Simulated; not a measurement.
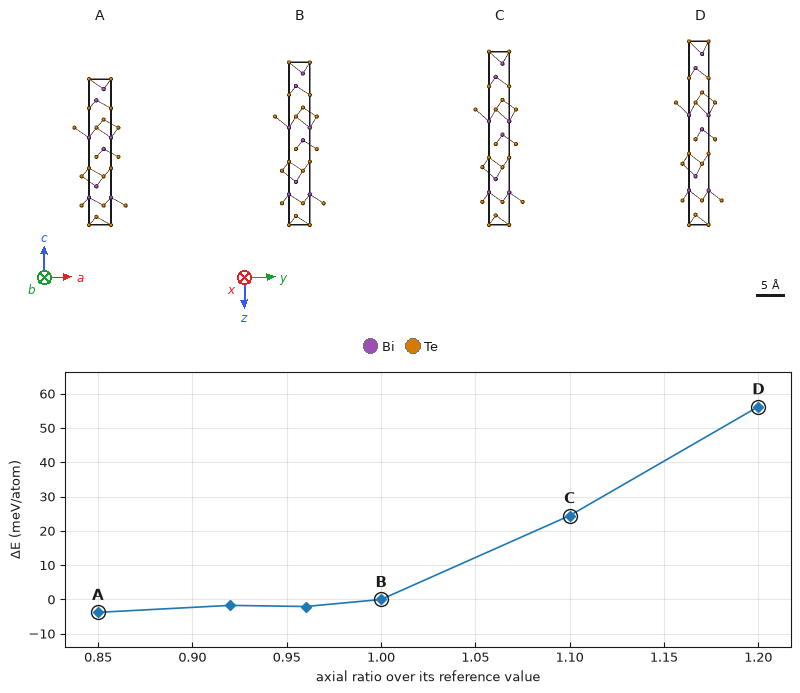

Energy scan for a crystal of Bi$_{2}$Te$_{3}$ (R3m), in which the ratio of the cell's length along z to its lengths across, counted as 1 for the reference, is changed at fixed volume (a c/a path), with the atoms kept at their fractional coordinates. x, y and z are the Cartesian axes of the input. The lettered frames are marked on the plot. The picture is a ball-and-stick view of the conventional cell (3 times the calculation's cell), seen along the b axis. Lengths and directions refer to the drawn axes.

Level of theory: DFT PBEsol, scalar-relativistic, plane waves, PAW. Settings: plane-wave cutoff 420 eV; k-point mesh 12 × 12 × 12; occupations gaussian; smearing width 0.15 eV; no spin polarisation. Energies (free energies at the smearing named) are counted from the cell as listed in its source, which wasn't relaxed.

Describe the profile.

Answer. Of the computed points the lowest is at the relative ratio 0.85, −3.8 meV/atom. The energy is still falling at the end of the range, so the minimum along this coordinate lies there or beyond. The unrelaxed reference is under a pressure of −0.8 GPa. The distortion keeps the space group R3m. At the relative ratio 1.20 the cell of the drawing goes a 4.417 → 4.157 Å, b 4.417 → 4.157 Å, c 29.840 → 33.697 Å.

Timing: 6 of the runs behind this (PBEsol single point; inputs of 5 atoms) needed 99 s to 2.3 min of wall time each (median 1.9 min), on one thread of Arm Neoverse V2. Launch command: `dft run input.yaml --threads 1 --pin off --max-ram 2560MiB --backend cpu --events-out ev --progress --plain --runs-dir out`. The hosts were shared, and the program was a development build.
